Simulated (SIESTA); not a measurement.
## A series of single points on Al₂Cu

System: Al₂Cu (P4/mmm, 3 atoms in the cell).
Method: Kohn-Sham DFT of a periodic cell, PBEsol, PseudoDojo 0.4 standard, converted to PSML, no spin polarisation (SIESTA 5.4.2).

The 7 runs differ only in the geometry, by an even scaling of the cell at fixed fractional positions. The structure derives from a Materials Project entry.

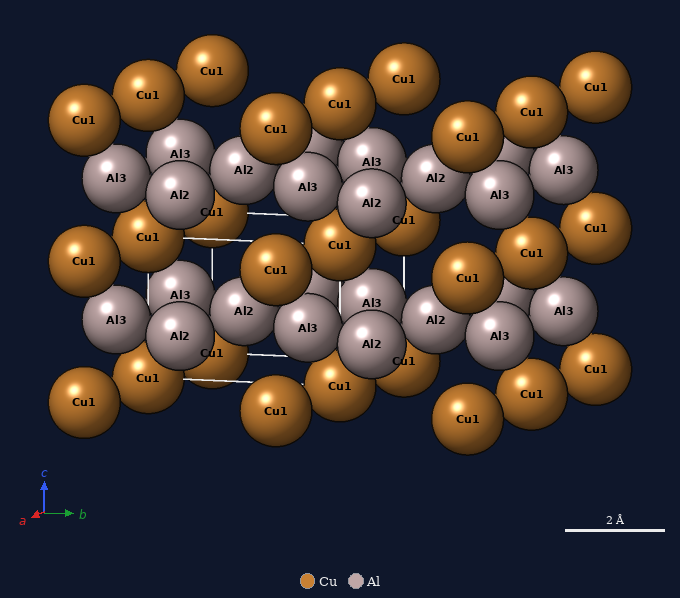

Figure 1. The structure of run 4 (spheres-only view of the cell of the calculation, repeated 2 × 2 × 2, seen slightly off an axis; atoms are numbered from 1 in the order of the input). An atom can appear more than once, as a periodic image.

### Input of run 4
```
SystemName                      Al2Cu
SystemLabel                     Al2Cu
NumberOfSpecies                 2
NumberOfAtoms                   3
%block ChemicalSpeciesLabel
  1  29 Cu
  2  13 Al
%endblock ChemicalSpeciesLabel

LatticeConstant                 1.0 Ang
%block LatticeVectors
     4.1051820000     0.0000000000     0.0000000000
     0.0000000000     4.1051820000     0.0000000000
     0.0000000000     0.0000000000     2.8913130000
%endblock LatticeVectors
AtomicCoordinatesFormat         Fractional
%block AtomicCoordinatesAndAtomicSpecies
     0.0000000000     0.0000000000     0.0000000000  1  Cu
     0.0000000000     0.5000000000     0.5000000000  2  Al
     0.5000000000     0.0000000000     0.5000000000  2  Al
%endblock AtomicCoordinatesAndAtomicSpecies

%block kgrid.MonkhorstPack
    7   0   0  0.0
    0   7   0  0.0
    0   0   9  0.0
%endblock kgrid.MonkhorstPack
XC.Functional                   GGA
XC.Authors                      PBEsol
PAO.BasisSize                   DZP
PAO.EnergyShift                 0.003 Ry
Mesh.Cutoff                     800 Ry
OccupationFunction              FD
ElectronicTemperature           0.05 eV
MaxSCFIterations                120
SCF.MustConverge                false
SCF.Mixer.Method                Pulay
SCF.Mixer.Weight                0.25
SCF.Mixer.History               8
SCF.DM.Tolerance                5.0e-05
SCF.H.Tolerance                 1.0e-03 eV
WriteForces                     true
Charge.Mulliken                 end
Charge.Hirshfeld                end
Charge.Voronoi                  end
SaveRho                         true
SaveElectrostaticPotential      true
%block PAO.Basis
  Cu 5
  n=3 0 2
    2.374 0.000
  n=4 0 2
    7.224 0.000
  n=3 1 2
    2.662 0.000
  n=4 1 1
    7.224
  n=3 2 2
    4.908 0.000
%endblock PAO.Basis
```

Command:
```bash
siesta < Al2Cu.fdf > Al2Cu.out 2>&1
```

Run 5 has the same physical settings and fractional positions; its lattice vectors (Å) are:
```
   4.132369    0.000000    0.000000
   0.000000    4.132369    0.000000
   0.000000    0.000000    2.910461
```

### Results, with one run withheld

```tsv
run	volume per atom (Å³)	free energy per atom, from the lowest run given (meV)	pressure (GPa)
1	15.267	5.70	3.73
2	15.592	0.59	1.36
3	15.917	0.00	−0.72
4	16.242	3.41	−2.59
5	16.567	?	?
6	16.892	20.42	−5.66
7	17.216	33.31	−6.97
```

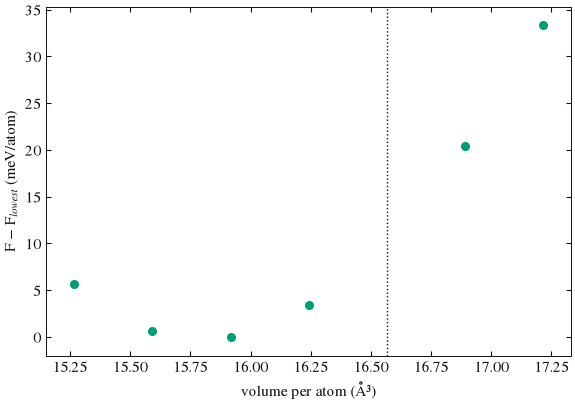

Figure 2. Free energy per atom of the runs given; the dotted line marks run 5.

Estimate the energy of run 5 from the others.

A cubic polynomial in V^(−2/3) (the Birch–Murnaghan form), fitted to the 6 runs given, misses them by at most 0.02 meV per atom. With x = V^(−2/3) − 0.15643 Å⁻², it reads F = 2.2247 − 2079.7 x + 4.3161e+05 x² + 9.7571e+05 x³ (meV per atom). At run 5 it gives 10.34 meV per atom, and the run itself gives 10.38. The slope of the fit gives a pressure −dF/dV of −4.23 GPa there, and the run prints −4.21 GPa. The fit has its minimum at 15.799 Å³ per atom, where V d²F/dV² gives 99.7 GPa. Cell shape and fractional positions are held, so this is the stiffness under even scaling; the relaxed bulk modulus wasn't computed.

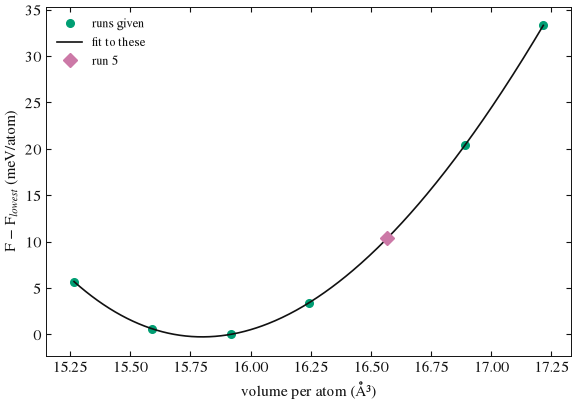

Figure 3. The fit and the withheld run.

### Some lines of the output (run 5)
```
[...]
outcell: Cell volume (Ang**3)        :     49.7004
stepf: Fermi-Dirac step function
siesta: Etot    =     -5179.402275
siesta: FreeEng =     -5179.428198
        iscf     Eharris(eV)        E_KS(eV)     FreeEng(eV)     dDmax    Ef(eV) dHmax(eV)
siesta: E_KS(eV) =            -5281.0522
siesta: E_KS - E_eggbox =     -5281.0522
siesta: Etot    =     -5281.052151
siesta: FreeEng =     -5281.065043
siesta:         Fermi =      -4.633509
siesta: Cell volume =         49.700426 Ang**3
    Orbital volume contribution        =           4.461417 eV
```

Notes: Points of doubt noted for this run: mulliken charges of long orbitals. With a small basis of atomic orbitals these values can differ much from converged plane-wave results.

Timing: 7 timed runs behind this (PBEsol single point; inputs of 3 atoms) took 2.7 to 3.2 min of wall time each (median 3 min), on one thread of Arm Neoverse V2. Launch command of the longest: `siesta Al2Cu.fdf > Al2Cu.out 2>&1`. The hosts were shared, so the times are rough.
